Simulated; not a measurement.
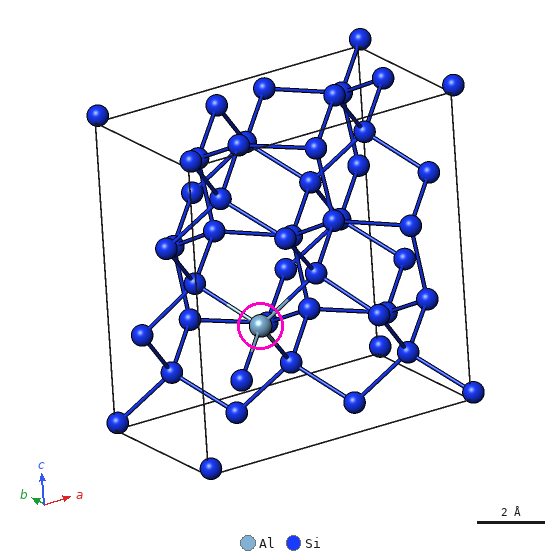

The structure above is drawn in ball-and-stick style and viewed slightly off an axis. Thin lines show the supercell, with boundary atoms drawn in all their periodic places. The host is Si, in a cell of 36 sites, and the cell is neutral. A ring marks the defect's site.

What defect is present?

Aluminium on a silicon site (a substitutional impurity). It is bonded to four Si in a tetrahedral arrangement at about 2.4 Å.

Method used: unnamed code, DFT PBE, scalar-relativistic, plane waves, PAW. It ran with 420 eV cutoff, 2×2×2 k-points, Gaussian smearing of 0.02 eV, collinear spins.

Does the calculation give a net moment?

No net moment in this solution.

The atoms were relaxed in the host's cell with the program, DFT PBE, scalar-relativistic, plane waves, PAW.

The PBE relaxation behind this (36 atoms in its input) needed 1.9 min of wall time on 4 threads of Arm Neoverse V2, with a peak memory of 1.9 GiB. The machine was shared, so the time is rough. The program was a development build.
